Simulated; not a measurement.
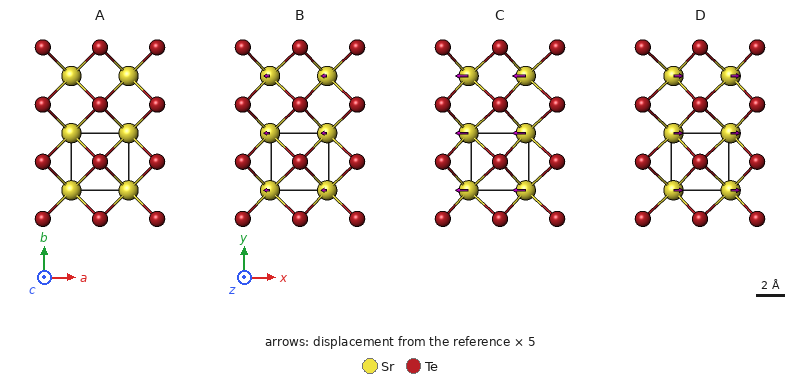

A scan of a crystal of SrTe (Pm-3m): the whole Sr sublattice is shifted rigidly, along Cartesian [1 0 0], all else fixed. A ball-and-stick model of the cell of the calculation, repeated 1 × 2 × 2 with one cell outlined, seen along the c axis. Purple arrows: displacements from the reference.

Computed with DFT LDA, scalar-relativistic, plane waves, PAW. (plane-wave cutoff 420 eV; k-point mesh 8 × 8 × 8; occupations gaussian; smearing width 0.03 eV; no spin polarisation). Energies (free energies at the smearing named) are counted from the cell as listed in its source, which wasn't relaxed.

### Order these geometries by energy, lowest first.

Lowest first: A (the displacement 0.00 Å, 0.0 meV/cell), B (the displacement −0.10 Å, 3.0 meV/cell), D (the displacement 0.15 Å, 6.8 meV/cell), C (the displacement −0.20 Å, 12.3 meV/cell). Over the whole scan: of the computed points the lowest is at the displacement 0.00 Å, 0.0 meV/cell. The end points stand at 12.3 meV/cell (−0.20 Å) and 6.8 meV/cell (0.15 Å). A fit over the points gives a curvature at zero of about 0.61 eV/Å² per cell. At the highest point the shortest interatomic distance is 3.43 Å, against 3.54 Å in the reference. The distortion takes the space group from Pm-3m to P4mm.

Cost: 5 of the runs behind this (LDA single point; inputs of 2 atoms) took 2.5 to 8.6 s of wall time each (median 8.6 s), on one thread (processor not recorded). The program was a development build.
